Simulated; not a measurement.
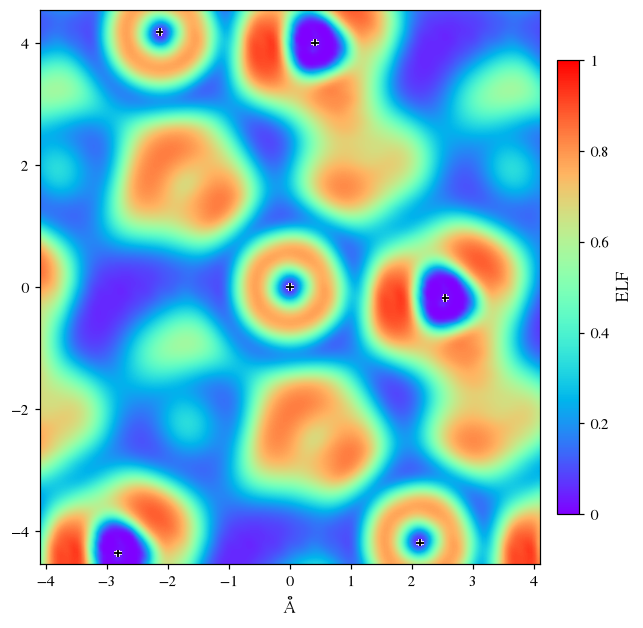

The ELF on a plane through atoms (crosses mark nuclei in the plane).

Method: DFT PBEsol, scalar-relativistic, plane waves, PAW.

Candidates:
A. ZrN, a = 4.55 Å, b = 4.55 Å, c = 4.55 Å, α = 90.00°, β = 90.00°, γ = 90.00°. Space group Fm-3m; computed without spin polarisation.
B. NbP2, a = 8.82 Å, b = 3.24 Å, c = 7.49 Å, α = 90.00°, β = 118.94°, γ = 90.00°. Space group C2/m; a structure from a database of computed crystals, not necessarily the ambient phase.
C. InGaAs2, a = 3.95 Å, b = 3.95 Å, c = 19.56 Å, α = 90.00°, β = 90.00°, γ = 120.00°. Space group R3m; a structure from a database of computed crystals, not necessarily the ambient phase; computed pressure about 12 GPa in this cell.

> Which candidate gave the map?

Candidate B: NbP2 on the (110) plane of the conventional cell, which holds Nb and P. Nb–P (2.56 Å): the ELF peaks at about 0.95 in the valence shell of P, 0.7 Å from its nucleus, and is about 0.50 at the midpoint.

Run times: 3 timed runs behind this (inputs of 2 to 6 atoms) took 6.5 to 90 s of wall time each, on one thread of AMD EPYC 9R45 (Zen 5). The hosts were shared, so the times are rough. The program was a development build.
